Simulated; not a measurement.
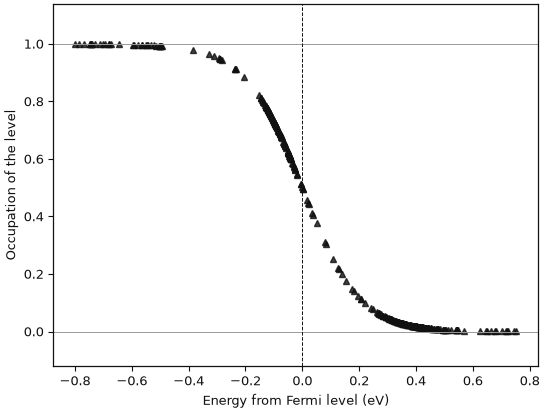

Occupations of the one-electron levels of the k mesh against their energy, from a run on PrBi, space group Fm-3m (No. 225), 2 atoms in the cell, with the program.

Name the smearing function and its width.

Fermi-Dirac smearing with a width of 0.1 eV. The occupations stay between 0 and 1 and have long exponential tails; the slope at the Fermi level is 1/(4 × width).

Run time: the run behind this (2 atoms in its input) took 34 s of wall time on one thread of Arm Neoverse V2. The host was shared, and the program was a development build.
